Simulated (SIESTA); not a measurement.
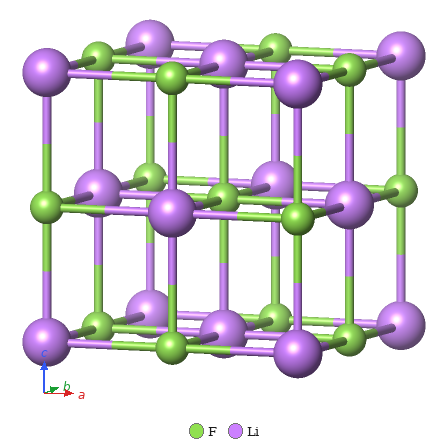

System: LiF, space group Fm-3m (No. 225). The picture shows the conventional cell.

Starting cell:
```
F Li
1.0
     0.00000    2.01400    2.01400
     2.01400    0.00000    2.01400
     2.01400    2.01400    0.00000
F Li
1 1
Direct
  0.50000 0.50000 0.50000
  0.00000 0.00000 0.00000
```

Method: DFT in numerical atomic orbitals with pseudopotentials, no spin polarisation; energies at scaled volumes of the given cell, shape and fractions fixed, counted from the fit's minimum, third-order Birch-Murnaghan fit (SIESTA 5.4.2). Level: PBE.

```tsv
setting	value
k mesh	11×11×11
occupations	Fermi–Dirac
smearing width	0.05 eV
potentials	PseudoDojo 0.4 standard, converted to PSML, two zetas on semicore shells
program settings	basis DZP, mesh cutoff 800 Ry
```

Predict the energy against volume. The volume takes the values 7.6790, 7.8424, 8.0058, 8.1692, 8.3326, 8.4959, 8.6593 Å³/atom.

A third-order Birch–Murnaghan fit gives V0 = 8.46 Å³/atom, B0 = 66.7 GPa and B′ = 3.9. The energy is 17.79 meV/atom at volume 7.6790 Å³/atom and 0.89 meV/atom at 8.6593 Å³/atom; the lowest computed point is at volume 8.4959 Å³/atom (0.04 meV/atom).

```csv
volume (Å³/atom),energy (meV/atom)
7.6790,17.79
7.8424,10.75
8.0058,5.70
8.1692,2.28
8.3326,0.41
8.4959,0.04
8.6593,0.89
```

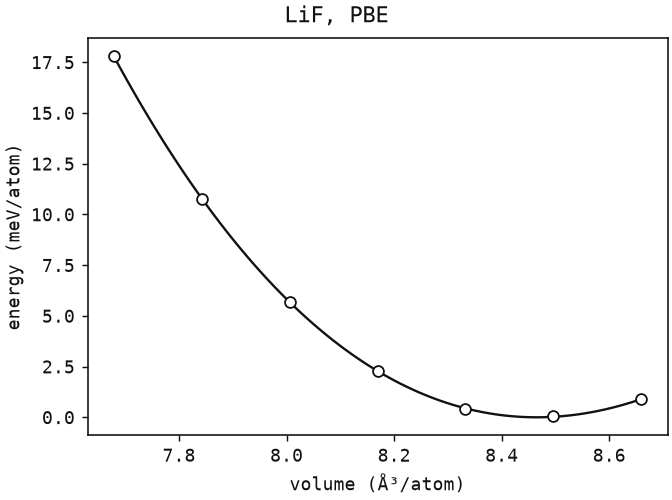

Keep in mind: mulliken charges mean little with such far-reaching orbitals.

Time and hardware: the PBE equation of state behind this (2 atoms in its input) needed 4 min of wall time on one thread of Intel Xeon 6975P-C (Granite Rapids). The host was shared with other jobs, which can slow a run.
